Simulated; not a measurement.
# Rh: a failed or faulty run and its cure

System: Rh (I4/mmm, 1 atom in the cell, total charge +4).
Method of run A: DFT, LDA, plane waves, PAW, no spin polarisation.

The structure derives from an entry of the Crystallography Open Database. Some settings of this run were made unusual or wrong on purpose. Text and figures count atoms from 1; the logs count them from 0 in places.

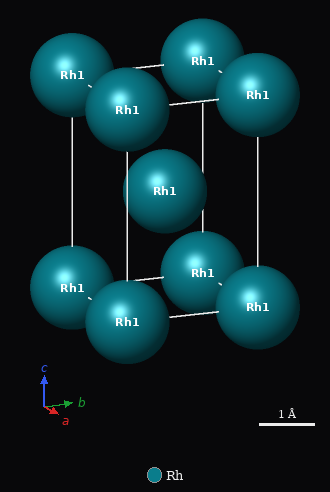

**Figure 1.** The structure (spheres-only view of the cell 2 times as large as that of the calculation, set on its symmetry axes, seen slightly off an axis; atoms are numbered from 1 in the order of the input).

## Input, run A
```yaml
crystal:
  lattice:
    - [0.0, 1.8420872121, 2.0262959333]
    - [1.8420872121, 0.0, 2.0262959333]
    - [1.8420872121, 1.8420872121, 0.0]
  atoms:
    - { symbol: Rh, position: [0.0, 0.0, 0.0] }
basis:
  ecutwfc: 420
kpoints:
  mp_grid: { grid: [24, 24, 24] }
hamiltonian:
  xc: lda
scf:
  occupations: { method: gaussian, width: 0.15 }
  max_iter: 50
output:
  forces: true
  eigenvalues: true
  stress: true
total_charge: 4
```

Command:
```bash
dft run input.yaml --threads 1 --pin off --max-ram 2560MiB --backend cpu --events-out ev --progress --plain --runs-dir out
```

Hardware: 1 thread of AMD EPYC (Zen 3), 189 GiB of memory available, shared host.

## Output, shortened to warnings, some set-up lines, iterations and results (run A)
```
Basis set: ecut = 420 eV, 275 PW (Γ)
Symmetry: 16 space group operations
k-points: 1063 of 13824
Initial density: superposition of atomic densities (neutral atoms scaled as one to the charged cell's electrons: chi_scale 0, normalization atom), corrected by the library's trained network
[...]
SCF iter   1: F=—  HF=-6380.770517 eV  |F-HF|=—  |Δ(HF+E_count)|=         —  Δρ=7.31e-1  dr2=5.14e1  ethr=1.77e-3  ⟨swp⟩=5.7  Hψ=82997  notcnv=0
SCF iter   2: F=—  HF=-6356.309354 eV  |F-HF|=—  |Δ(HF+E_count)|=    2.45e1  Δρ=8.33e-2  dr2=8.79e-1  ethr=1.77e-3  ⟨swp⟩=4.2  Hψ=49168  notcnv=0  defer=3
SCF iter   3: F=—  HF=-6356.957319 eV  |F-HF|=—  |Δ(HF+E_count)|=   6.48e-1  Δρ=3.87e-2  dr2=7.71e-2  ethr=1.77e-3  ⟨swp⟩=2.6  Hψ=25089  notcnv=0  defer=3
SCF iter   4: F=—  HF=-6357.262930 eV  |F-HF|=—  |Δ(HF+E_count)|=   3.06e-1  Δρ=3.02e-2  dr2=3.66e-2  ethr=5.93e-4  ⟨swp⟩=2.0  Hψ=24541  notcnv=0  defer=8
SCF iter   5: F=—  HF=-6357.276581 eV  |F-HF|=—  |Δ(HF+E_count)|=   1.37e-2  Δρ=8.21e-3  dr2=7.58e-3  ethr=2.81e-4  ⟨swp⟩=2.0  Hψ=13256  notcnv=0  defer=8
SCF iter   6: F=—  HF=-6357.274499 eV  |F-HF|=—  |Δ(HF+E_count)|=   2.08e-3  Δρ=2.21e-3  dr2=3.92e-4  ethr=5.83e-5  ⟨swp⟩=2.2  Hψ=16462  notcnv=0  defer=8
SCF iter   7: F=—  HF=-6357.274370 eV  |F-HF|=—  |Δ(HF+E_count)|=   1.30e-4  Δρ=1.84e-4  dr2=3.42e-6  ethr=3.02e-6  ⟨swp⟩=2.5  Hψ=16074  notcnv=0  defer=8
SCF iter   8: F=—  HF=-6357.274367 eV  |F-HF|=—  |Δ(HF+E_count)|=   2.19e-6  Δρ=3.72e-5  dr2=1.62e-7  ethr=2.63e-8  ⟨swp⟩=2.4  Hψ=17495  notcnv=0  defer=8
SCF iter   9: F=-6357.274367 eV  HF=-6357.274367 eV  |F-HF|=1.23e-9  |Δ(HF+E_count)|=   5.10e-8  Δρ=4.27e-6  dr2=1.86e-9  ethr=7.69e-10  ⟨swp⟩=5.6  Hψ=61397  notcnv=0
SCF 1 converged in 9 iterations: F = -6357.274367 eV  dr2 = 1.86e-9
SCF converged after 9 iterations
Free energy (F): -6357.274367 eV
Harris-Foulkes:  -6357.274367 eV  (|F-HF|=1.23e-9)
Internal energy: -6357.241485 eV  (E = F + TS)
E sigma→0 (E₀):  -6357.257926 eV
Entropy (-TS):   -0.032883 eV (-32.883 meV/atom)
Fermi energy:    17.629151 eV
--- Per-component energies (eV) ---
  E_band       = -216.080937
  E_kinetic    = 471.624431
  E_local      = -1486.228900  (includes V_loc(G=0)·N_el)
  E_nonlocal   = 296.297699
  E_hartree    = 475.583721
  E_xc         = -174.992007
  E_vxc        = -218.450315  (∫ρ·V_xc dr)
  E_paw        = -3432.262385  (= ΣΔE_a)
  E_vpaw       = -230.493656  (= ΣTr[D̂ρ^β])
  E_aug_tail   = 0.000624  (compensation charges beyond the density's cutoff)
  E_ewald      = -2507.887150
  E_core_change = 0.622482  (= ΣΔE_core)
  E_smearing   = -0.032883  (= −TS)
  E_closure    = -0.000000  (closes the sum)
  E_deformation_potential = 117.965894  (in the stress; not in F)
  Σ components = -6357.274367   (vs F -6357.274367, Δ=0.00e0)
--- Forces (eV/Å), atoms counted from 1 ---
  atom   1  Rh     0.00000000     0.00000000     0.00000000
  max |Σ_I F_I| component: 1.97e-31 eV/Å
--- Stress (GPa, compression-positive) ---
       92.473087       0.000000       0.000000
        0.000000      92.473087       0.000000
        0.000000       0.000000      90.766869
  P = ⅓ Tr σ = 91.9043 GPa (919.043 kbar)
```

### What went wrong, and how is the input to be mended?

A setting was made wrong on purpose: a charge that the system can't hold (`total_charge`). So large a charge makes the cell unphysical, and its energy depends on the uniform background. The program still converged; that alone doesn't make its numbers results for the intended system.

A run of the same system that converges differs from this input as follows (lines with − go, lines with + come):
```diff
-  max_iter: 50
-total_charge: 4
```

## Output, shortened to warnings, some set-up lines, iterations and results (run B)
```
Basis set: ecut = 420 eV, 275 PW (Γ)
Symmetry: 16 space group operations
k-points: 1063 of 13824
Initial density: superposition of atomic densities (neutral atoms: chi_scale 0, normalization atom), corrected by the library's trained network
[...]
SCF iter   1: F=—  HF=-6278.574241 eV  |F-HF|=—  |Δ(HF+E_count)|=         —  Δρ=1.14e-2  dr2=1.11e-2  ethr=1.77e-3  ⟨swp⟩=4.5  Hψ=74452  notcnv=0
SCF iter   2: F=—  HF=-6278.571421 eV  |F-HF|=—  |Δ(HF+E_count)|=   2.82e-3  Δρ=5.14e-3  dr2=1.52e-3  ethr=6.54e-5  ⟨swp⟩=2.5  Hψ=27711  notcnv=0
SCF iter   3: F=—  HF=-6278.571025 eV  |F-HF|=—  |Δ(HF+E_count)|=   3.96e-4  Δρ=2.51e-3  dr2=1.52e-4  ethr=8.93e-6  ⟨swp⟩=2.5  Hψ=20760  notcnv=0
SCF iter   4: F=—  HF=-6278.570993 eV  |F-HF|=—  |Δ(HF+E_count)|=   3.22e-5  Δρ=1.06e-4  dr2=4.62e-7  ethr=8.92e-7  ⟨swp⟩=2.0  Hψ=14781  notcnv=0
SCF iter   5: F=—  HF=-6278.570994 eV  |F-HF|=—  |Δ(HF+E_count)|=   1.10e-6  Δρ=4.61e-5  dr2=6.43e-8  ethr=2.72e-9  ⟨swp⟩=2.7  Hψ=24174  notcnv=0
SCF iter   6: F=-6278.570994 eV  HF=-6278.570994 eV  |F-HF|=6.40e-10  |Δ(HF+E_count)|=   2.02e-8  Δρ=6.88e-6  dr2=1.16e-9  ethr=3.78e-10  ⟨swp⟩=2.3  Hψ=44311  notcnv=0
SCF 1 converged in 6 iterations: F = -6278.570994 eV  dr2 = 1.16e-9
SCF converged after 6 iterations
Free energy (F): -6278.570994 eV
Harris-Foulkes:  -6278.570994 eV  (|F-HF|=6.40e-10)
Internal energy: -6278.555486 eV  (E = F + TS)
E sigma→0 (E₀):  -6278.563240 eV
Entropy (-TS):   -0.015508 eV (-15.508 meV/atom)
Fermi energy:    22.050939 eV
--- Per-component energies (eV) ---
  E_band       = -90.033282
  E_kinetic    = 573.437550
  E_local      = -1569.635297  (includes V_loc(G=0)·N_el)
  E_nonlocal   = 360.366743
  E_hartree    = 549.012970
  E_xc         = -220.626403
  E_vxc        = -278.172791  (∫ρ·V_xc dr)
  E_paw        = -3463.847140  (= ΣΔE_a)
  E_vpaw       = -274.056917  (= ΣTr[D̂ρ^β])
  E_aug_tail   = 0.000758  (compensation charges beyond the density's cutoff)
  E_ewald      = -2507.887150
  E_core_change = 0.622482  (= ΣΔE_core)
  E_smearing   = -0.015508  (= −TS)
  E_closure    = 0.000000  (closes the sum)
  Σ components = -6278.570994   (vs F -6278.570994, Δ=0.00e0)
--- Forces (eV/Å), atoms counted from 1 ---
  atom   1  Rh     0.00000000     0.00000000    -0.00000000
  max |Σ_I F_I| component: 1.97e-31 eV/Å
--- Stress (GPa, compression-positive) ---
       -1.568156       0.000000       0.000000
        0.000000      -1.568156       0.000000
        0.000000       0.000000     -25.723236
  P = ⅓ Tr σ = -9.6198 GPa (-96.198 kbar)
```

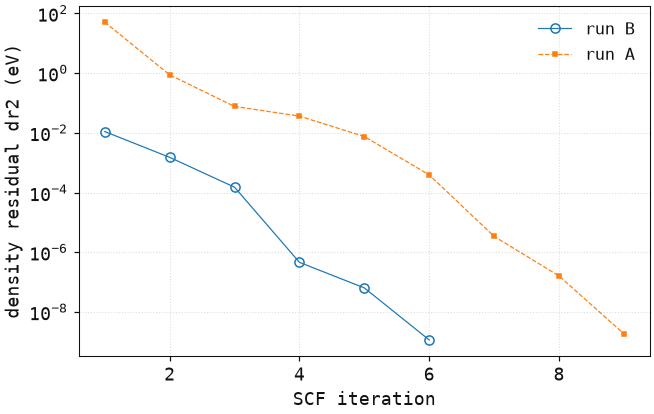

**Figure 2.** Convergence of the two runs: density residual dr2 against the SCF iteration. Run B takes 6 iterations in all, and run A takes 9.

## The two runs side by side

| quantity | run A | run B |
| --- | --- | --- |
| outcome | converged | converged |
| free energy per atom (eV) | −6357.2744 | −6278.5710 |
| energy per atom, smearing taken to zero (eV) | −6357.2579 | −6278.5632 |
| gap on the mesh (eV) | 0.00 | 0.00 |
| pressure (GPa) | 91.90 | −9.62 |
| largest force (eV/Å) | 0.000 | 0.000 |
| SCF iterations | 9 | 6 |
| irreducible k-points | 1063 | 1063 |
| plane waves at Γ | 275 | 275 |
| wall time (shared host) | 33 s | 26 s |

The total energies belong to different systems, so their difference says nothing on which is more stable or more accurate. The pressure goes from 91.90 to −9.62 GPa. A charged cell is computed with a uniform neutralising background, so its energy and pressure depend on the cell and aren't those of a real crystal. The SCF takes 6 iterations against 9.
